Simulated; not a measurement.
# Single-point calculation of YZn

The run: single-point calculation of YZn (2 atoms in the cell). Method and program: DFT, PBE, all-electron LAPW, scalar-relativistic, no spin polarisation.

The structure derives from an entry of the Crystallography Open Database. It belongs to a series of runs on one base structure; here: no spin polarisation, LAPW. Figures and captions count atoms from 1; the log counts them from 0 in places.

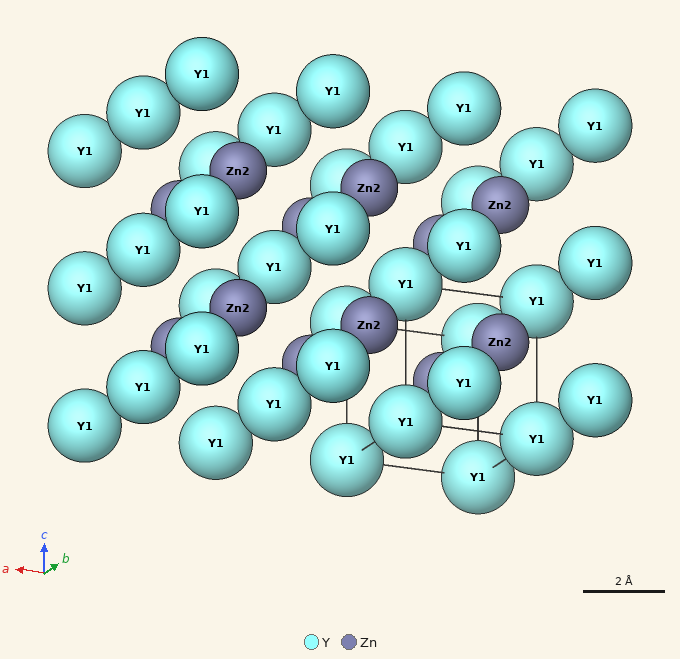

The input geometry (spheres-only view of the cell of the calculation, repeated 3 × 2 × 2, seen at an oblique angle; atoms are numbered from 1 in the order of the input).

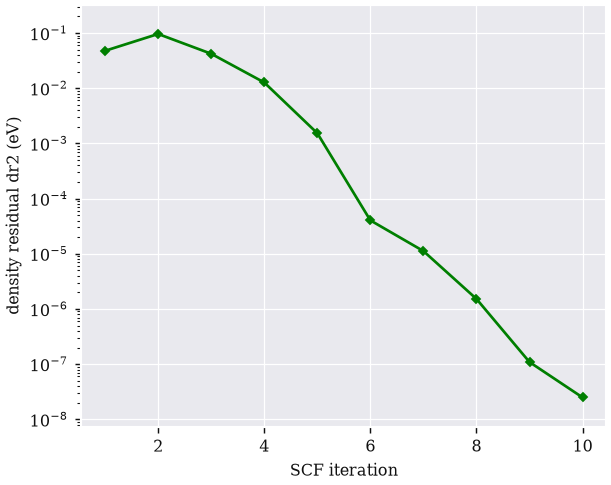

Convergence of the self-consistent field: density residual dr2 against the SCF iteration. The residual comes down, with one marked jump up, by a factor of about 2, at step 2.

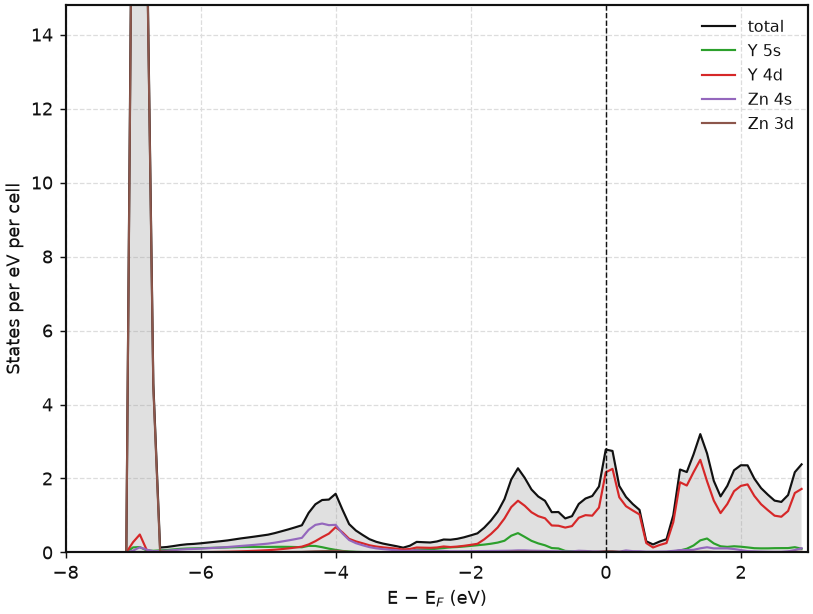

Density of states (projected on atomic shells), with energies from the Fermi level. There are states at the Fermi level: a metal at this level of theory.

The input and output of the run follow.

## Input
```yaml
crystal:
  lattice:
    - [3.56, 0.0, 0.0]
    - [0.0, 3.56, 0.0]
    - [0.0, 0.0, 3.56]
  atoms:
    - { symbol: "Y", position: [0.0, 0.0, 0.0] }
    - { symbol: Zn, position: [0.5, 0.5, 0.5] }
kpoints:
  mp_grid: { grid: [9, 9, 9] }
scf:
  occupations: { method: fermi_dirac, width: 0.08 }
  lower_state_search: "off"
hamiltonian:
  xc: pbe
  pseudopotentials: { kind: all_electron, lapw: { basis_error: 0.001 } }
output:
  forces: true
  stress: true
  eigenvalues: false
  populations: true
  dos: { projected: true, de: 0.1, e_range: [-8, 5] }
```

Run as:
```bash
dft run input.yaml --threads 1 --pin off --max-ram 3072MiB --backend cpu --events-out ev --progress --plain --runs-dir out
```

## Log
```
settings of this run that can trade accuracy for cost: output.eigenvalues: false. Do not mix this run's numbers with those of runs without the same settings; the input reference describes each key
Y: projections on atomic orbitals take those of the free atom 1s2 2s2 2p6 3s2 3p6 3d10 4s2 4p6 4d1 5s2, of charge +0.00 (hamiltonian.pseudopotentials.projection_atoms)
Zn: projections on atomic orbitals take those of the free atom 1s2 2s2 2p6 3s2 3p6 3d10 4s2, of charge +0.00 (hamiltonian.pseudopotentials.projection_atoms)
LAPW: plane waves up to 6.907 Å⁻¹, error target 1.0e-3 eV per atom; small_component_spin mean_spin; Zn in spheres of 1.554 Å, 20 of its electrons in bands, Dirac shells []; Y in spheres of 1.529 Å, 27 of its electrons in bands, Dirac shells [] (how accurate: hamiltonian.pseudopotentials.lapw.basis_error, Limitations)
Engine: dft, aarch64-unknown-linux-gnu
Pseudopotentials: kind: all_electron
Pseudopotential: Y, LAPW, valence charge 27, lapw/all_electron/scalar/gaussian/Y, Koelling and Harmon's equation, gaussian nucleus
Pseudopotential: Zn, LAPW, valence charge 20, lapw/all_electron/scalar/gaussian/Zn, Koelling and Harmon's equation, gaussian nucleus
Functional definition: PBE
  parameter kappa = 0.804
  parameter beta = 0.06672455060314922
  exchange = pbe_x(kappa = kappa, mu = beta*pi^2/3)
  correlation = pbe_c(beta = beta)
Crystal: 2 atoms, lattice volume = 45.118 Å³
Basis set: ecut = 181.75718267076533 eV, 251 PW (Γ), exchange–correlation at level 2
Bands: 29, of which v1, the nominal top of the filled ones, is band 24 counted from 1 (23 counted from 0)
Symmetry: 48 space group operations
Space group: Pm-3m (ITA 221), of the structure as read, at distance tolerance 3.6e-5 Å
k-points: 35 of 729
Non-local potential: Y, projectors of the file, none
Non-local potential: Zn, projectors of the file, none
Initial density: superposition of atomic densities (chi_scale 0.1, normalization cell, long waves kept (reshape's long-wave potential 0.00 eV rms))
Initial wavefunctions: plane waves of lowest kinetic energy (no species holds an atomic orbital)
Functional: x = pbe(κ = 0.804, μ = 0.2195149727645171), c = pbe(β = 0.06672455060314922)
iter 1 solved again at ethr=1.01e-4 eV; its pass at ethr=1.00e-1 eV (dr2=4.74e-2 eV) is discarded
SCF iter   1: F=—  HF=-140993.339219 eV  |F-HF|=—  |Δ(HF+E_count)|=         —  Δρ=1.12e-2  dr2=4.76e-2  ethr=1.01e-4  ⟨swp⟩=3.1  Hψ=6416  notcnv=0
preconditioner: auto → Kerker (q_TF=auto, 2.747 Å⁻¹)  [metal: Δε(μ)=0.019 eV  Ē_g=13.093 eV  σ=0.080 eV  W_gap=0.06  n_scr=18 (ndim 8)  ℏωp=25.3 eV  f_vac=0.000  D(μ)=2.10/eV (n_scr^D=18)]
SCF iter   2: F=—  HF=-140993.320919 eV  |F-HF|=—  |Δ(HF+E_count)|=   1.83e-2  Δρ=9.74e-3  dr2=9.61e-2  ethr=1.01e-4  ⟨swp⟩=3.0  Hψ=3428  notcnv=0
SCF iter   3: F=—  HF=-140993.104946 eV  |F-HF|=—  |Δ(HF+E_count)|=   2.16e-1  Δρ=7.31e-3  dr2=4.21e-2  ethr=1.01e-4  ⟨swp⟩=2.4  Hψ=3064  notcnv=0
SCF iter   4: F=—  HF=-140993.098790 eV  |F-HF|=—  |Δ(HF+E_count)|=   6.16e-3  Δρ=3.61e-3  dr2=1.27e-2  ethr=8.96e-5  ⟨swp⟩=2.0  Hψ=2915  notcnv=0
SCF iter   5: F=—  HF=-140993.098023 eV  |F-HF|=—  |Δ(HF+E_count)|=   7.67e-4  Δρ=1.14e-3  dr2=1.53e-3  ethr=2.70e-5  ⟨swp⟩=2.0  Hψ=3015  notcnv=0
iter 6 solved again at ethr=8.57e-8 eV; its pass at ethr=3.26e-6 eV (dr2=4.03e-5 eV) is discarded
SCF iter   6: F=—  HF=-140993.097762 eV  |F-HF|=—  |Δ(HF+E_count)|=   2.61e-4  Δρ=2.99e-4  dr2=4.03e-5  ethr=8.57e-8  ⟨swp⟩=2.0  Hψ=5105  notcnv=0
SCF iter   7: F=—  HF=-140993.097761 eV  |F-HF|=—  |Δ(HF+E_count)|=   7.60e-7  Δρ=1.22e-4  dr2=1.12e-5  ethr=8.56e-8  ⟨swp⟩=2.0  Hψ=3037  notcnv=0
SCF iter   8: F=—  HF=-140993.097761 eV  |F-HF|=—  |Δ(HF+E_count)|=   5.84e-7  Δρ=4.12e-5  dr2=1.52e-6  ethr=2.38e-8  ⟨swp⟩=2.0  Hψ=3037  notcnv=0
SCF iter   9: F=—  HF=-140993.097761 eV  |F-HF|=—  |Δ(HF+E_count)|=   7.82e-7  Δρ=1.36e-5  dr2=1.09e-7  ethr=3.23e-9  ⟨swp⟩=2.4  Hψ=3053  notcnv=0
SCF iter  10: F=-140993.097760 eV  HF=-140993.097760 eV  |F-HF|=2.21e-9  |Δ(HF+E_count)|=   1.91e-7  Δρ=7.19e-6  dr2=2.49e-8  ethr=2.32e-10  ⟨swp⟩=2.0  Hψ=3038  notcnv=0
SCF 1 converged in 10 iterations: F = -140993.097760 eV  dr2 = 2.49e-8
SCF converged after 10 iterations
Free energy (F): -140993.097760 eV
Harris-Foulkes:  -140993.097760 eV  (|F-HF|=2.21e-9)
Internal energy: -140993.054804 eV  (E = F + TS)
E sigma→0 (E₀):  -140993.076282 eV
Entropy (-TS):   -0.042957 eV (-21.478 meV/atom)
Fermi energy:    12.524053 eV
--- Per-component energies (eV) ---
  E_band       = -3589.650061
  E_kinetic    = 144773.753503
  E_xc         = -4935.279048
  E_electrostatic = -280831.529259  (all electrons and nuclei)
  E_smearing   = -0.042957  (= −TS)
  E_closure    = 0.000000  (closes the sum)
  E_atoms      = -140986.646805  (free atoms, spherical and without spin; not in F)
  Σ components = -140993.097760   (vs F -140993.097760, Δ=0.00e0)
  Basis errors (estimates in eV, not in F): energy 2.3e-4 per atom: plane waves 1.9e-4 (9.9e-5 summed), levels above the bands 1.3e-28, relativity 3.1e-8, radial functions 3.7e-5, core shells 1.6e-7; eigenvalues (radial functions only) 2.6e-6; not estimated: angular momenta, meshes, grids; target (lapw.basis_error) 1.0e-3; muffin-tin radii Zn 1.554 Å, Y 1.529 Å
--- Forces (eV/Å), atoms counted from 1 ---
  atom   1  Y     -0.00000000    -0.00000000     0.00000000
  atom   2  Zn     0.00000000     0.00000000     0.00000000
  max |Σ_I F_I| component: 9.20e-31 eV/Å
--- Stress (GPa, compression-positive) ---
        0.954832      -0.000000       0.000000
       -0.000000       0.954832       0.000000
        0.000000       0.000000       0.954832
  P = ⅓ Tr σ = 0.9548 GPa (9.548 kbar)
--- Band table (eV; the first three rows and the last of 35) ---
  k-point 0: bands = ["-268.5541", "-268.5541", "-268.5541", "-133.1633", "-133.1633", "-133.1615", "-133.1615", "-133.1615", "-113.4264", "-67.5756", "-67.5756", "-67.5756", "-30.1568", "-10.0169", "-10.0169", "-10.0169", "5.4816", "5.4816", "5.4854", "5.6830", "5.6830", "5.6830", "12.4912", "12.4912", "16.8227", "16.8227", "16.8227", "17.2590", "17.2590"]
  k-point 1: bands = ["-268.5541", "-268.5541", "-268.5541", "-133.1633", "-133.1633", "-133.1615", "-133.1615", "-133.1615", "-113.4264", "-67.5756", "-67.5756", "-67.5756", "-30.1539", "-10.0595", "-10.0134", "-10.0134", "5.4895", "5.5035", "5.6702", "5.6793", "5.6793", "5.6855", "12.4429", "12.5363", "15.9055", "15.9055", "16.7167", "16.8362", "18.2953"]
  k-point 2: bands = ["-268.5541", "-268.5541", "-268.5541", "-133.1633", "-133.1633", "-133.1615", "-133.1615", "-133.1615", "-113.4264", "-67.5757", "-67.5756", "-67.5756", "-30.1466", "-10.1656", "-10.0044", "-10.0044", "5.5096", "5.5575", "5.6699", "5.6699", "5.6917", "6.2047", "11.9771", "12.6578", "14.9937", "14.9937", "16.3081", "16.8710", "19.5895"]
  k-point 34: bands = ["-268.5541", "-268.5541", "-268.5541", "-133.1633", "-133.1633", "-133.1615", "-133.1615", "-133.1615", "-113.4264", "-67.5758", "-67.5758", "-67.5758", "-30.0865", "-10.2638", "-10.2625", "-10.2625", "5.5767", "5.5877", "5.5877", "5.8128", "5.8128", "10.1442", "10.7452", "10.7452", "12.7783", "16.9857", "16.9857", "17.1148", "19.0247"]
--- Löwdin populations: 2 sites ---
  site symbol       q [e]
     0      Y     39.4841
     1     Zn     29.0423
  spilling = 0.006863 (of n_electrons = 69.000000)
settings of this run that can trade accuracy for cost: output.eigenvalues: false. Do not mix this run's numbers with those of runs without the same settings; the input reference describes each key
```

## File populations.tsv
```
# site	symbol	l	j	q
# orbitals = lowdin
# n_electrons = 69.000000
# spilling = 0.006863
# projection_atom_Y: 1s2 2s2 2p6 3s2 3p6 3d10 4s2 4p6 4d1 5s2
# projection_atom_Zn: 1s2 2s2 2p6 3s2 3p6 3d10 4s2
0	Y	0_1S	-	1.999998
0	Y	0_2S	-	1.999914
0	Y	0_3S	-	1.998410
0	Y	0_4S	-	1.968134
0	Y	0_5S	-	0.926194
0	Y	1_2P	-	6.000000
0	Y	1_3P	-	5.999939
0	Y	1_4P	-	5.985313
0	Y	2_3D	-	9.999987
0	Y	2_4D	-	2.606208
1	Zn	0_1S	-	1.999988
1	Zn	0_2S	-	1.999398
1	Zn	0_3S	-	1.985535
1	Zn	0_4S	-	1.115099
1	Zn	1_2P	-	5.999996
1	Zn	1_3P	-	5.998335
1	Zn	2_3D	-	9.943976
```

## Summary

- outcome: converged
- space group (tolerance 0.01 Å): Pm-3m (221)
- electrons in bands: 47
- free energy: −140993.0978 eV
- Fermi energy: 12.524 eV
- pressure: 0.95 GPa
- electronic character: metal
- largest force (length of the vector): under 0.001 eV/Å
- hardware: 1 thread of Arm Neoverse V2, 24 GiB of memory available, shared host
- wall time: 6.9 s
- peak memory: 0.29 GiB
